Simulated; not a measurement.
System PtSeS (space group P3m1, No. 156); source of the atomic positions: coordinates from a relaxation at a target pressure of 25 GPa with DFT PBE, scalar-relativistic, plane waves, PAW.

```
Pt Se S
1.0
     3.58396    0.00000    0.00000
    -1.79198    3.10380    0.00000
     0.00000    0.00000    4.19316
Pt Se S
1 1 1
Cartesian
  0.0000 2.0692 0.0473
  0.0000 0.0000 2.9515
  1.7920 1.0346 1.1944
```

Describe the stacking along c, naming the columns A, B, C as they first turn up.

Pt(A) – S(B) – Se(C) (three layers in 4.19 Å).

S and Se layers alone: BC, the hexagonal type.

Pt: one octahedral site in each hexagonal cell. One of the two gaps between S and Se layers is empty, 1.76 Å wide.

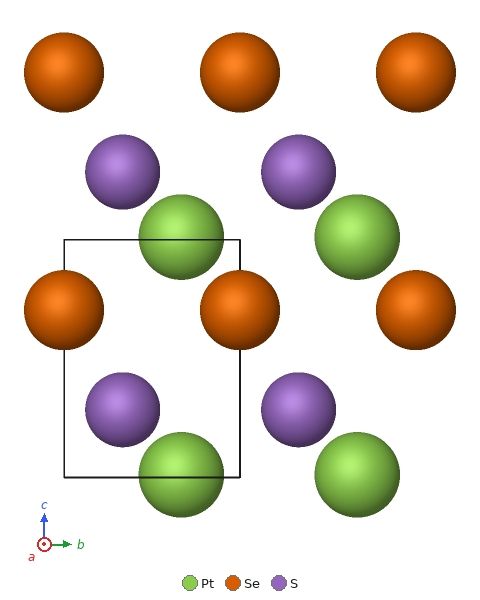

Projection along an edge of the hexagonal mesh, stacking direction c upwards. Every atom sits on one of the three columns of the mesh; call them A, B, C in the order in which they first turn up. The sequence starts with the first layer at or above the cell's origin.

The run behind this (3 atoms in its input) needed 85 s (wall time) on one thread (processor not recorded). Launch command: `dft run input.yaml --threads 1 --pin off --max-ram 1331MiB --backend cpu --events-out ev --progress --plain --runs-dir out`. The program was a development build.
